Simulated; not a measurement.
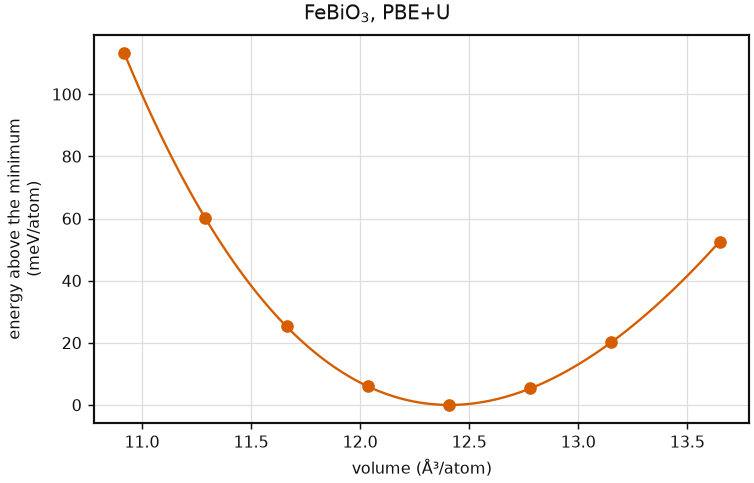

Plotted: energy above the minimum against volume for FeBiO₃, space group Pm-3m (No. 221).

Starting cell:
```
CELL_PARAMETERS angstrom
2.79916 1.61610 2.28558
-2.79916 1.61610 2.28558
0.00000 -3.23219 2.28558
ATOMIC_POSITIONS crystal
Fe 0.50000 0.50000 0.50000
Bi 0.00000 0.00000 0.00000
O 0.00000 0.50000 0.50000
O 0.50000 0.00000 0.50000
O 0.50000 0.50000 0.00000
```

Computed with an electronic-structure code: third-order Birch-Murnaghan fit to density functional energies at scaled volumes of the given relaxed cell, shape and atoms relaxed at each volume (as far as symmetry leaves them free); energies count from the fitted minimum; plane waves with PAW datasets, Γ-centred k mesh. Level: PBE+U, collinear spin, no spin-orbit coupling. Hubbard U_eff: Fe d 5.3 eV. The state reached is ferromagnetic.

| setting | value |
| --- | --- |
| wave cutoff | 420 eV |
| k mesh | 12×12×12 |
| occupations | Gaussian |
| smearing width | 0.1 eV |

From this curve and the settings, what does the calculation give for the pressure and largest moment at the same points?

The pressure falls from 27.29 GPa at volume 10.918 Å³/atom to −12.46 GPa at 13.648 Å³/atom, and changes sign near 12.41 Å³/atom. The largest moment rises from 3.89 μB at volume 10.918 Å³/atom to 4.05 μB at 13.648 Å³/atom.

| volume (Å³/atom) | pressure (GPa) | largest moment (μB) |
| --- | --- | --- |
| 10.918 | 27.29 | 3.89 |
| 11.291 | 18.73 | 3.92 |
| 11.663 | 11.45 | 3.95 |
| 12.035 | 5.27 | 3.97 |
| 12.407 | 0.00 | 3.99 |
| 12.779 | −4.48 | 4.01 |
| 13.152 | −8.28 | 4.03 |
| 13.648 | −12.46 | 4.05 |

Note: another magnetic order may lie lower; bands overlap; given moment on shells; state may not be the lowest.

Wall-clock times with 5 atoms in the input, where recorded: PBE+U fixed-volume relaxation (7 runs), 61 to 96 s each; PBE+U cell relaxation, 2.9 min. They ran on one thread of Intel Xeon Platinum 8259CL (Skylake/Cascade Lake). Launch command: `dft run input.yaml --threads 1 --pin off --max-ram 2560MiB --backend cpu --events-out ev --progress --plain --runs-dir out`. This isn't a like-for-like benchmark. The hosts were shared, so the times are rough. The program was a development build.
